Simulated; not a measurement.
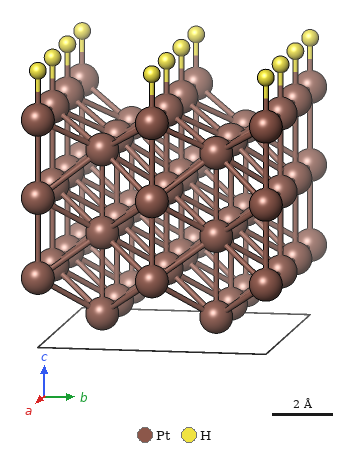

Starting structure of a slab of composition HPt₆ (cut from the Fm-3m phase). The picture is a ball-and-stick view of the 3 × 2 repeat of the cell, outlined in the plane, without the vacuum, seen slightly off an axis.

Case: H put at a top Pt site. The slab is the (1 1 0) face of Pt with H on it. 3 atoms are held fixed.

Theory: DFT PBEsol, scalar-relativistic, plane waves, PAW.

The input:
```yaml
crystal:
  lattice:
    - [2.7704872841, 0.0, 0.0]
    - [0.0, 3.9180606916, 0.0]
    - [0.0, 0.0, 25.9262182103]
  atoms:
    - { symbol: Pt, position: [0.5, 0.5, 0.3278534467] }
    - { symbol: Pt, position: [0.0, 0.0, 0.3812836705] }
    - { symbol: Pt, position: [0.5, 0.5, 0.4347138944] }
    - { symbol: Pt, position: [0.0, 0.0, 0.4870824476] }
    - { symbol: Pt, position: [0.5, 0.5, 0.5445585036] }
    - { symbol: Pt, position: [0.0, 0.0, 0.5903142668] }
    - { symbol: H, position: [0.0, 0.0, 0.6551135362] }
basis:
  ecutwfc: 420
kpoints:
  mp_grid: { grid: [10, 7, 1] }
hamiltonian:
  xc: pbesol
scf:
  occupations: { method: gaussian, width: 0.1 }
output:
  forces: true
  eigenvalues: true
  write_density: true
  write_potential: true
  elf: true
  volumetric_format: npy
relax:
  adjacent_minimum: "off"
  f_tol: 0.03
  max_steps: 70
  constraints: [{ sites: [0, 1, 2] }]
efield:
  axis: 3
  dipole_correction: true
  ramp_width: 0.04
```

Launched with:
```bash
dft run input.yaml --threads 2 --pin off --max-ram 5120MiB --backend cpu --events-out ev --progress --plain --runs-dir out
```

**Where does the constrained relaxation end?**

The atom that moves furthest is Pt6 (0.083 Å along the normal (+c)). By element the largest moves are Pt 0.083 Å, H 0.039 Å. The cell doesn't change. Some distances before and after: Pt6–H7 1.680 → 1.557 Å, Pt2–Pt4 2.743 → 2.796 Å, Pt4–Pt6 2.676 → 2.707 Å, Pt3–Pt4 2.757 → 2.783 Å. After 3 geometry steps the energy has fallen by 0.137 eV per cell of the calculation. The largest force component left free by the constraints goes from 2 to 0.0086 eV/Å.

The end point in the same view:

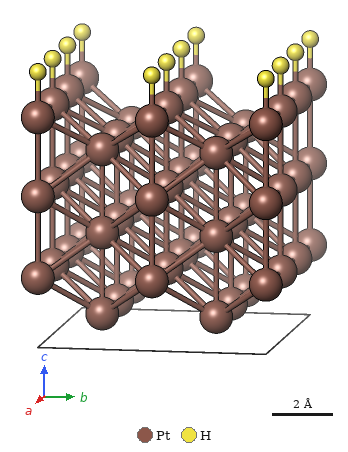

Limits of the set-up: the periodic images lie only 2.8 Å apart, so the values are limited by the cell's size.

Timing: the PBEsol relaxation behind this (7 atoms in its input) took 1.8 min on 2 threads of Arm Neoverse V2, with a peak memory of 0.69 GiB. The host was shared, so the time is rough. The program was a development build.
